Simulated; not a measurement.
In4Se4O: geometry relaxation (part 3 of 3)

In4Se4O (slab, 9 atoms in the cell); DFT PBE+D3(BJ), scalar-relativistic, plane waves, PAW, spin-polarised; cutoff 420 eV, 9×9×1 k-mesh, Gaussian smearing of 0.05 eV, collinear spins. The structure derives from an entry of the Crystallography Open Database. The input holds or restrains some coordinates. It belongs to a series of runs on one base structure; here: O put at a hollow Se-Se-Se site.

Output, continued
```
  k-point 2 ↑: bands = ["-46.3254", "-46.3253", "-46.3047", "-46.3046", "-46.3023", "-46.3023", "-46.2936", "-46.2741", "-46.2741", "-46.2627", "-46.0353", "-46.0352", "-46.0162", "-46.0161", "-46.0088", "-45.9690", "-45.9689", "-45.9400", "-45.9400", "-45.9292", "-15.3647", "-13.6797", "-13.5897", "-13.5791", "-13.5365", "-13.4773", "-13.4652", "-13.4440", "-13.4005", "-13.3999", "-13.3720", "-13.3595", "-13.2872", "-13.2764", "-13.2592", "-13.2406", "-13.2283", "-13.2164", "-13.2013", "-13.1953", "-13.1024", "-11.7968", "-11.6635", "-11.3624", "-11.3421", "-4.8244", "-3.9788", "-3.2762", "-3.0942", "-1.9764", "-1.6299", "-1.4592", "-1.1756", "-1.0756", "-0.6654", "-0.5298", "-0.4688", "-0.1950", "0.0766", "0.0817", "0.4953", "1.6416", "3.0619", "3.4166", "3.6156", "4.6060", "5.0917", "5.4117", "5.6553", "6.0321", "6.3752", "6.4662", "6.9098", "7.1246", "7.3291"]
  k-point 11 ↓: bands = ["-46.3253", "-46.3252", "-46.3046", "-46.3046", "-46.3023", "-46.3023", "-46.2935", "-46.2742", "-46.2742", "-46.2626", "-46.0352", "-46.0351", "-46.0162", "-46.0162", "-46.0087", "-45.9689", "-45.9689", "-45.9400", "-45.9400", "-45.9291", "-15.3418", "-13.7756", "-13.6801", "-13.6643", "-13.6093", "-13.5854", "-13.5271", "-13.5007", "-13.3891", "-13.3539", "-13.3354", "-13.3235", "-13.2859", "-13.2793", "-13.2472", "-13.2451", "-13.2038", "-13.2010", "-13.1579", "-13.1366", "-13.0473", "-10.9231", "-10.8559", "-10.6767", "-10.5749", "-5.0516", "-5.0415", "-4.2633", "-4.0437", "-2.7291", "-2.6400", "-2.4236", "-2.1480", "-2.1229", "-1.8230", "-1.3405", "-0.9501", "-0.9188", "-0.4595", "-0.0179", "0.2011", "2.2783", "2.8759", "3.4342", "3.5196", "4.3666", "5.4414", "5.7991", "6.7275", "7.0325", "7.1708", "7.2729", "7.7872", "7.9900", "8.0771"]
--- Relaxed structure (13 steps of the walk, 12 accepted, 0 SCFs on fresh bases) ---
  F+E_penalty+E_count = -44839.24891015 eV   max|allowed force component| = 2.730e-2 eV/Å
  atoms:
    - { symbol: Se, position: [-1.9189039930975066e-17, -1.6447748512725936e-17, 0.26022596060000003] }
    - { symbol: In, position: [0.6666666666666666, 0.3333333333333333, 0.29949595920000005] }
    - { symbol: In, position: [0.6666666666666666, 0.3333333333333333, 0.3850072874] }
    - { symbol: Se, position: [-1.9189039930975066e-17, -1.6447748512725936e-17, 0.4243396077] }
    - { symbol: Se, position: [0.6666666666666666, 0.3333333333333333, 0.5129233013100196] }
    - { symbol: In, position: [0.3333333333333333, 0.6666666666666667, 0.5515726919481961] }
    - { symbol: In, position: [0.3333333333333333, 0.6666666666666667, 0.6429496099657953] }
    - { symbol: Se, position: [0.6666666666666666, 0.3333333333333333, 0.6816832411004947] }
    - { symbol: O, position: [-7.371766924522158e-17, -1.6447748512725933e-17, 0.5965923695301381] }
--- Löwdin populations: 9 sites ---
  site symbol       q [e]    m [muB]
     0     Se     16.1897     0.0000
     1     In     12.7448    -0.0000
     2     In     12.7759    -0.0000
     3     Se     16.1669     0.0000
     4     Se     16.1780     0.0000
     5     In     12.4384    -0.0000
     6     In     12.4261     0.0000
     7     Se     16.1792    -0.0000
     8      O      6.6495     0.0000
  spilling = 0.002062 (of n_electrons = 122.000000)
```

File populations.tsv
```
# site	symbol	l	j	q_up	q_dn
# orbitals = lowdin
# n_electrons = 122.000000
# spilling = 0.002062
0	Se	0_4S	-	0.876350	0.876350
0	Se	1_4P	-	2.218601	2.218601
0	Se	2_3D	-	4.999881	4.999881
1	In	0_5S	-	0.569021	0.569021
1	In	1_5P	-	0.810061	0.810061
1	In	2_4D	-	4.993319	4.993319
2	In	0_5S	-	0.570953	0.570953
2	In	1_5P	-	0.823736	0.823736
2	In	2_4D	-	4.993242	4.993242
3	Se	0_4S	-	0.879668	0.879668
3	Se	1_4P	-	2.203933	2.203933
3	Se	2_3D	-	4.999863	4.999863
4	Se	0_4S	-	0.874477	0.874477
4	Se	1_4P	-	2.214671	2.214669
4	Se	2_3D	-	4.999832	4.999832
5	In	0_5S	-	0.504433	0.504434
5	In	1_5P	-	0.719549	0.719549
5	In	2_4D	-	4.995240	4.995240
6	In	0_5S	-	0.503970	0.503970
6	In	1_5P	-	0.713736	0.713736
6	In	2_4D	-	4.995332	4.995332
7	Se	0_4S	-	0.873873	0.873874
7	Se	1_4P	-	2.215883	2.215886
7	Se	2_3D	-	4.999836	4.999836
8	O	0_2S	-	0.939470	0.939470
8	O	1_2P	-	2.385266	2.385264
```

Trajectory as extended XYZ (Å, eV, eV/Å), 13 frames, from step=1 to step=13
```
9
Lattice="4.0364 0.0000 0.0000 -2.0182 3.4956 0.0000 0.0000 0.0000 32.6639" Properties=species:S:1:pos:R:3:forces:R:3 step=1 energy=-44837.30037
Se    0.0000    0.0000    8.5000    0.0000   0.0000  -0.0427
In    2.0182    1.1652    9.7827    0.0000   0.0000   0.0333
In    2.0182    1.1652   12.5758    0.0000   0.0000   0.0262
Se    0.0000    0.0000   13.8606    0.0000   0.0000   0.0081
Se    2.0182    1.1652   16.8033    0.0000   0.0000  -0.0397
In    0.0000    2.3304   18.0860    0.0000   0.0000  -0.0329
In    0.0000    2.3304   20.8792    0.0000   0.0000  -0.7963
Se    2.0182    1.1652   22.1639    0.0000   0.0000   1.3615
O     0.0000    0.0000   21.2039    0.0000   0.0000  -0.5180
9
Lattice="4.0364 0.0000 0.0000 -2.0182 3.4956 0.0000 0.0000 0.0000 32.6639" Properties=species:S:1:pos:R:3:forces:R:3 step=2 energy=-44837.56767
Se    0.0000    0.0000    8.5000    0.0000   0.0000  -0.0431
In    2.0182    1.1652    9.7827    0.0000   0.0000   0.0356
In    2.0182    1.1652   12.5758    0.0000   0.0000   0.0212
Se    0.0000    0.0000   13.8606    0.0000   0.0000  -0.0077
Se    2.0182    1.1652   16.7746    0.0000   0.0000  -0.0531
In    0.0000    2.3304   18.0520    0.0000   0.0000  -0.1726
In    0.0000    2.3304   20.8124    0.0000   0.0000   0.2058
Se    2.0182    1.1652   22.3569    0.0000   0.0000   0.6709
O     0.0000    0.0000   21.1266    0.0000   0.0000  -0.6572
9
Lattice="4.0364 0.0000 0.0000 -2.0182 3.4956 0.0000 0.0000 0.0000 32.6639" Properties=species:S:1:pos:R:3:forces:R:3 step=3 energy=-44837.80434
Se    0.0000    0.0000    8.5000    0.0000   0.0000  -0.0435
In    2.0182    1.1652    9.7827    0.0000   0.0000   0.0359
In    2.0182    1.1652   12.5758    0.0000   0.0000   0.0103
Se    0.0000    0.0000   13.8606    0.0000   0.0000  -0.0065
Se    2.0182    1.1652   16.7485    0.0000   0.0000  -0.0615
In    0.0000    2.3304   18.0227    0.0000   0.0000   0.0646
In    0.0000    2.3304   20.8449    0.0000   0.0000   0.5595
Se    2.0182    1.1652   22.5510    0.0000   0.0000   0.2515
O     0.0000    0.0000   20.9551    0.0000   0.0000  -0.8103
9
Lattice="4.0364 0.0000 0.0000 -2.0182 3.4956 0.0000 0.0000 0.0000 32.6639" Properties=species:S:1:pos:R:3:forces:R:3 step=4 energy=-44838.01699
Se    0.0000    0.0000    8.5000    0.0000   0.0000  -0.0434
In    2.0182    1.1652    9.7827    0.0000   0.0000   0.0341
In    2.0182    1.1652   12.5758    0.0000   0.0000  -0.0003
Se    0.0000    0.0000   13.8606    0.0000   0.0000   0.0072
Se    2.0182    1.1652   16.7570    0.0000   0.0000   0.0058
In    0.0000    2.3304   18.0415    0.0000   0.0000   0.0943
In    0.0000    2.3304   20.9217    0.0000   0.0000   0.6917
Se    2.0182    1.1652   22.6428    0.0000   0.0000  -0.0408
O     0.0000    0.0000   20.7600    0.0000   0.0000  -0.7493
9
Lattice="4.0364 0.0000 0.0000 -2.0182 3.4956 0.0000 0.0000 0.0000 32.6639" Properties=species:S:1:pos:R:3:forces:R:3 step=5 energy=-44838.25323
Se    0.0000    0.0000    8.5000    0.0000   0.0000  -0.0434
In    2.0182    1.1652    9.7827    0.0000   0.0000   0.0334
In    2.0182    1.1652   12.5758    0.0000   0.0000  -0.0061
Se    0.0000    0.0000   13.8606    0.0000   0.0000   0.0198
Se    2.0182    1.1652   16.7769    0.0000   0.0000   0.1000
In    0.0000    2.3304   18.0750    0.0000   0.0000   0.1650
In    0.0000    2.3304   21.0272    0.0000   0.0000   0.8136
Se    2.0182    1.1652   22.6775    0.0000   0.0000  -0.2480
O     0.0000    0.0000   20.5649    0.0000   0.0000  -0.8341
9
Lattice="4.0364 0.0000 0.0000 -2.0182 3.4956 0.0000 0.0000 0.0000 32.6639" Properties=species:S:1:pos:R:3:forces:R:3 step=6 energy=-44838.52983
Se    0.0000    0.0000    8.5000    0.0000   0.0000  -0.0385
In    2.0182    1.1652    9.7827    0.0000   0.0000   0.0255
In    2.0182    1.1652   12.5758    0.0000   0.0000  -0.0086
Se    0.0000    0.0000   13.8606    0.0000   0.0000   0.0344
Se    2.0182    1.1652   16.8095    0.0000   0.0000   0.1970
In    0.0000    2.3304   18.1159    0.0000   0.0000   0.3090
In    0.0000    2.3304   21.1311    0.0000   0.0000   1.0078
Se    2.0182    1.1652   22.6921    0.0000   0.0000  -0.6152
O     0.0000    0.0000   20.3699    0.0000   0.0000  -0.9112
9
Lattice="4.0364 0.0000 0.0000 -2.0182 3.4956 0.0000 0.0000 0.0000 32.6639" Properties=species:S:1:pos:R:3:forces:R:3 step=7 energy=-44838.86095
Se    0.0000    0.0000    8.5000    0.0000   0.0000  -0.0394
In    2.0182    1.1652    9.7827    0.0000   0.0000   0.0261
In    2.0182    1.1652   12.5758    0.0000   0.0000   0.0007
Se    0.0000    0.0000   13.8606    0.0000   0.0000   0.0401
Se    2.0182    1.1652   16.8612    0.0000   0.0000   0.2836
In    0.0000    2.3304   18.1754    0.0000   0.0000   0.3977
In    0.0000    2.3304   21.2307    0.0000   0.0000   0.9133
Se    2.0182    1.1652   22.6706    0.0000   0.0000  -0.6773
O     0.0000    0.0000   20.1748    0.0000   0.0000  -0.9447
9
Lattice="4.0364 0.0000 0.0000 -2.0182 3.4956 0.0000 0.0000 0.0000 32.6639" Properties=species:S:1:pos:R:3:forces:R:3 step=8 energy=-44839.13879
Se    0.0000    0.0000    8.5000    0.0000   0.0000  -0.0450
In    2.0182    1.1652    9.7827    0.0000   0.0000   0.0355
In    2.0182    1.1652   12.5758    0.0000   0.0000   0.0169
Se    0.0000    0.0000   13.8606    0.0000   0.0000   0.0454
Se    2.0182    1.1652   16.9259    0.0000   0.0000   0.3234
In    0.0000    2.3304   18.2457    0.0000   0.0000   0.2363
In    0.0000    2.3304   21.3151    0.0000   0.0000   0.3005
Se    2.0182    1.1652   22.6381    0.0000   0.0000  -0.3317
O     0.0000    0.0000   19.9797    0.0000   0.0000  -0.5814
9
Lattice="4.0364 0.0000 0.0000 -2.0182 3.4956 0.0000 0.0000 0.0000 32.6639" Properties=species:S:1:pos:R:3:forces:R:3 step=9 energy=-44839.22983
Se    0.0000    0.0000    8.5000    0.0000   0.0000  -0.0461
In    2.0182    1.1652    9.7827    0.0000   0.0000   0.0387
In    2.0182    1.1652   12.5758    0.0000   0.0000   0.0432
Se    0.0000    0.0000   13.8606    0.0000   0.0000   0.0641
Se    2.0182    1.1652   17.0610    0.0000   0.0000   0.0076
In    0.0000    2.3304   18.3384    0.0000   0.0000  -0.1711
In    0.0000    2.3304   21.3150    0.0000   0.0000  -0.0975
Se    2.0182    1.1652   22.5594    0.0000   0.0000   0.0952
O     0.0000    0.0000   19.7850    0.0000   0.0000   0.0659
9
Lattice="4.0364 0.0000 0.0000 -2.0182 3.4956 0.0000 0.0000 0.0000 32.6639" Properties=species:S:1:pos:R:3:forces:R:3 step=10 energy=-44839.20733 accepted=F
Se    0.0000    0.0000    8.5000    0.0000   0.0000  -0.0462
In    2.0182    1.1652    9.7827    0.0000   0.0000   0.0385
In    2.0182    1.1652   12.5758    0.0000   0.0000   0.0394
Se    0.0000    0.0000   13.8606    0.0000   0.0000   0.0385
Se    2.0182    1.1652   16.9368    0.0000   0.0000  -0.0828
In    0.0000    2.3304   18.1951    0.0000   0.0000   0.0930
In    0.0000    2.3304   21.2190    0.0000   0.0000   0.2538
Se    2.0182    1.1652   22.5705    0.0000   0.0000  -0.5382
O     0.0000    0.0000   19.6177    0.0000   0.0000   0.2040
9
Lattice="4.0364 0.0000 0.0000 -2.0182 3.4956 0.0000 0.0000 0.0000 32.6639" Properties=species:S:1:pos:R:3:forces:R:3 step=11 energy=-44839.23875
Se    0.0000    0.0000    8.5000    0.0000   0.0000  -0.0460
In    2.0182    1.1652    9.7827    0.0000   0.0000   0.0383
In    2.0182    1.1652   12.5758    0.0000   0.0000   0.0389
Se    0.0000    0.0000   13.8606    0.0000   0.0000   0.0498
Se    2.0182    1.1652   16.9825    0.0000   0.0000  -0.0030
In    0.0000    2.3304   18.2548    0.0000   0.0000  -0.0874
In    0.0000    2.3304   21.2381    0.0000   0.0000  -0.0514
Se    2.0182    1.1652   22.4921    0.0000   0.0000   0.0381
O     0.0000    0.0000   19.7178    0.0000   0.0000   0.0228
9
Lattice="4.0364 0.0000 0.0000 -2.0182 3.4956 0.0000 0.0000 0.0000 32.6639" Properties=species:S:1:pos:R:3:forces:R:3 step=12 energy=-44839.24531
Se    0.0000    0.0000    8.5000    0.0000   0.0000  -0.0460
In    2.0182    1.1652    9.7827    0.0000   0.0000   0.0376
In    2.0182    1.1652   12.5758    0.0000   0.0000   0.0324
Se    0.0000    0.0000   13.8606    0.0000   0.0000   0.0280
Se    2.0182    1.1652   16.8901    0.0000   0.0000  -0.0059
In    0.0000    2.3304   18.1574    0.0000   0.0000  -0.0070
In    0.0000    2.3304   21.1476    0.0000   0.0000  -0.0194
Se    2.0182    1.1652   22.4098    0.0000   0.0000  -0.0106
O     0.0000    0.0000   19.6330    0.0000   0.0000  -0.0091
9
Lattice="4.0364 0.0000 0.0000 -2.0182 3.4956 0.0000 0.0000 0.0000 32.6639" Properties=species:S:1:pos:R:3:forces:R:3 step=13 energy=-44839.24891
Se    0.0000    0.0000    8.5000    0.0000   0.0000  -0.0461
In    2.0182    1.1652    9.7827    0.0000   0.0000   0.0362
In    2.0182    1.1652   12.5758    0.0000   0.0000   0.0196
Se    0.0000    0.0000   13.8606    0.0000   0.0000  -0.0159
Se    2.0182    1.1652   16.7541    0.0000   0.0000   0.0081
In    0.0000    2.3304   18.0165    0.0000   0.0000   0.0202
In    0.0000    2.3304   21.0013    0.0000   0.0000   0.0168
Se    2.0182    1.1652   22.2664    0.0000   0.0000  -0.0273
O     0.0000    0.0000   19.4870    0.0000   0.0000  -0.0117
```

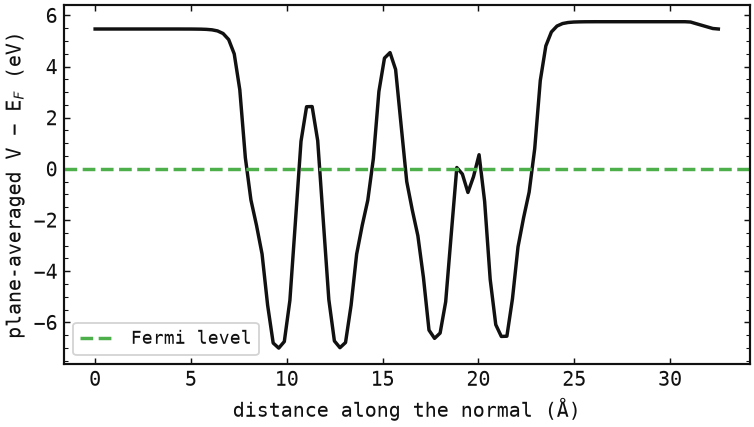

*Plane average of the electrostatic potential energy of an electron across the cell, from the Fermi level.*

The vacuum level lies 5.75 eV above the Fermi level on the upper side and 5.47 eV on the lower.

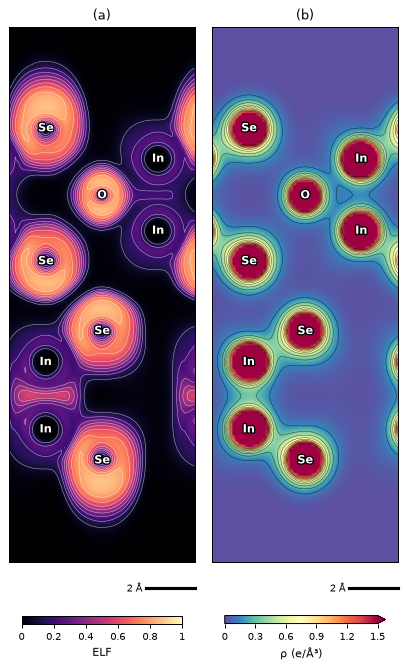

*(a) ELF; (b) valence charge density (pseudo) on the (110) plane of the calculation cell, a cut from vacuum to vacuum.*

In–Se (2.66 Å): ρ at the midpoint is about 0.39 e/Å³; the ELF is about 0.50 at the midpoint. In–In (2.79 Å): ρ is about 0.34 e/Å³ halfway; the ELF is about 0.55 at the midpoint. In–In (2.98 Å): ρ at the midpoint is about 0.17 e/Å³; the ELF is about 0.20 at the midpoint. The density dies away to nearly zero in the vacuum. In a PAW calculation such maps are meaningful between the atoms, not at the nuclei.

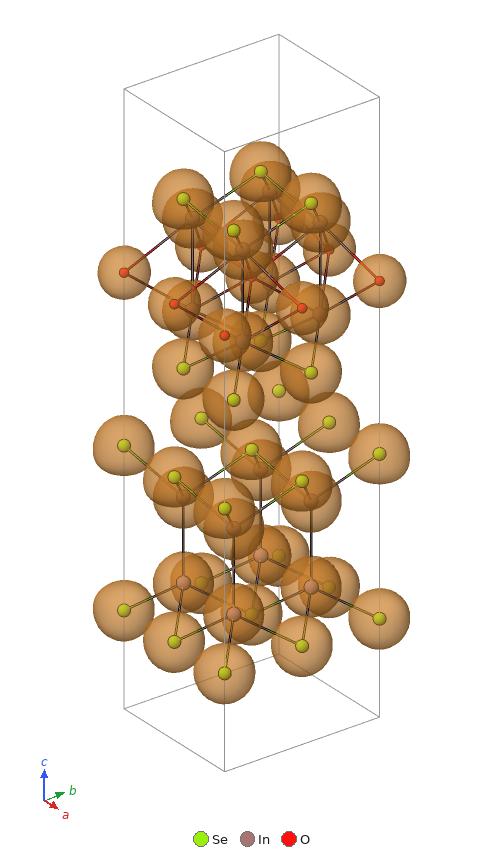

*Isosurface of the valence charge density (pseudo) at 0.6 e/Å³ (orange), seen slightly off an axis. Sticks mark near contacts.*

At this value the density breaks into separate islands; it holds about 75 % of the electrons treated as valence (semicore included). It is pinched off along the In–Se (2.65 Å), In–O (2.76 Å), In–In (2.79 Å) and In–In (2.98 Å) contacts. On the grid the lowest density along these lines, outside the cores, is 0.39 e/Å³ (In–Se, 2.65 Å), 0.17 e/Å³ (In–O, 2.76 Å), 0.34 e/Å³ (In–In, 2.79 Å) and 0.17 e/Å³ (In–In, 2.98 Å).

This output came from the following input.

The input
```yaml
crystal:
  lattice:
    - [4.0363944497, 0.0, 0.0]
    - [-2.0181972249, 3.4956201332, 0.0]
    - [0.0, 0.0, 32.6639201529]
  atoms:
    - { symbol: Se, position: [0.0, 0.0, 0.2602259606] }
    - { symbol: In, position: [0.6666666667, 0.3333333333, 0.2994959592] }
    - { symbol: In, position: [0.6666666667, 0.3333333333, 0.3850072874] }
    - { symbol: Se, position: [0.0, 0.0, 0.4243396077] }
    - { symbol: Se, position: [0.6666666667, 0.3333333333, 0.5144307545] }
    - { symbol: In, position: [0.3333333333, 0.6666666667, 0.553700753] }
    - { symbol: In, position: [0.3333333333, 0.6666666667, 0.6392120813] }
    - { symbol: Se, position: [0.6666666667, 0.3333333333, 0.6785444016] }
    - { symbol: O, position: [0.0, 0.0, 0.6491541754], spin: 2.0 }
basis:
  ecutwfc: 420
kpoints:
  mp_grid: { grid: [9, 9, 1] }
hamiltonian:
  xc: pbe
  dispersion: d3bj
scf:
  occupations: { method: gaussian, width: 0.05 }
output:
  forces: true
  eigenvalues: true
  populations: true
  write_density: true
  write_potential: true
  elf: true
  volumetric_format: npy
magnetization:
  spin_polarized: true
relax:
  adjacent_minimum: "off"
  f_tol: 0.03
  max_steps: 70
  constraints: [{ sites: [0, 1, 2, 3] }]
efield:
  axis: 3
  dipole_correction: true
  ramp_width: 0.04
```

Launch command:
```bash
dft run input.yaml --threads 2 --pin off --max-ram 5120MiB --backend cpu --events-out ev --progress --plain --runs-dir out
```

Key numbers

- outcome: converged under the restraints of the input
- electrons treated: 122
- free energy: −44839.2489 eV
- vacuum level above the Fermi level, top face: 5.75 eV
- vacuum level above the Fermi level, bottom face: 5.47 eV
- Fermi energy: 0.857 eV
- gap on the k-point mesh: 0.56 eV
- net moment of the cell: 0.00 μB
- integrated absolute moment: 0.00 μB
- final volume: 460.88 Å³
- work function (upper face): 5.75 eV
- largest force (length of the vector) at the end, held atoms and coordinates included: 0.046 eV/Å
- hardware: 2 threads of Intel Xeon (Granite Rapids), 32 GiB of memory available, shared host
- wall time: 9.4 min (CPU time 19 min)
- peak memory: 1.2 GiB

Remarks

The program warns: starting moments were lost or changed; the exchange-correlation potential is rough where the density is thin.
